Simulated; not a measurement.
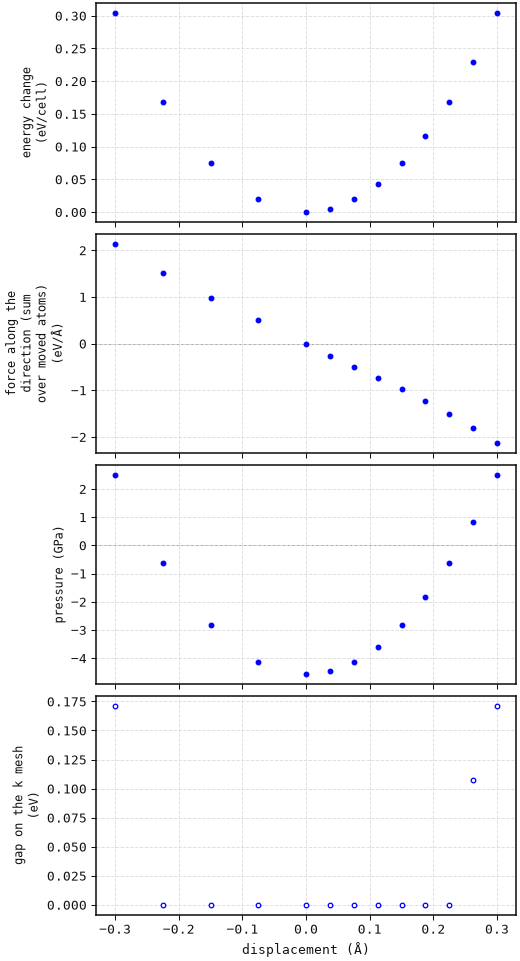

The picture above shows the energy change, force along the direction (sum over moved atoms), pressure and gap on the k mesh against displacement for ZrC, space group Fm-3m (No. 225).

Cell as given: a = 3.324 Å, b = 3.324 Å, c = 3.324 Å, α = 60.00°, β = 60.00°, γ = 60.00°; 2 atoms.

Calculation: all atoms of one element of a crystal moved along a line, all else fixed, by plane-wave density functional theory with PAW datasets, free energies less that of the undisturbed cell, pressure positive in compression; scalar-relativistic. Level: PBEsol, no spin polarisation.

wave cutoff 420 eV; k mesh 18×18×18; occupations Gaussian; smearing width 0.15 eV; k shift (0, 0, 0) (mesh steps); start as given; moved element Zr; direction (0.7071, −0.7071, 0) (Cartesian unit vector).

The points at displacement −0.225, −0.075, 0.15 and 0.3 follow from computed ones by symmetry.

Give the values behind the plot as a table.

| displacement (Å) | energy change (eV/cell) | force along the direction (sum over moved atoms) (eV/Å) | pressure (GPa) | gap on the k mesh (eV) |
| --- | --- | --- | --- | --- |
| −0.3000 | 0.3036 | 2.13 | 2.488 | 0.171 |
| −0.2250 | 0.1679 | 1.51 | −0.619 | 0.000 |
| −0.1500 | 0.0750 | 0.98 | −2.820 | 0.000 |
| −0.0750 | 0.0193 | 0.51 | −4.131 | 0.000 |
| 0.0000 | 0.0000 | 0.00 | −4.558 | 0.000 |
| 0.0375 | 0.0049 | −0.26 | −4.451 | 0.000 |
| 0.0750 | 0.0193 | −0.51 | −4.131 | 0.000 |
| 0.1125 | 0.0427 | −0.74 | −3.589 | 0.000 |
| 0.1500 | 0.0750 | −0.98 | −2.820 | 0.000 |
| 0.1875 | 0.1166 | −1.24 | −1.833 | 0.000 |
| 0.2250 | 0.1679 | −1.51 | −0.619 | 0.000 |
| 0.2625 | 0.2299 | −1.80 | 0.820 | 0.107 |
| 0.3000 | 0.3036 | −2.13 | 2.488 | 0.171 |

Keep in mind: reference crystal is not relaxed.

Cost: 9 of the runs behind this (PBEsol single point; inputs of 2 atoms) took 5.3 to 27 s of wall time each (median 18 s), on one thread of Arm Neoverse N1 or Arm Neoverse V2. Launch command: `dft run input.yaml --threads 1 --pin off --max-ram 2560MiB --backend cpu --events-out ev --progress --plain --runs-dir out`. The hosts were shared, and the program was a development build.
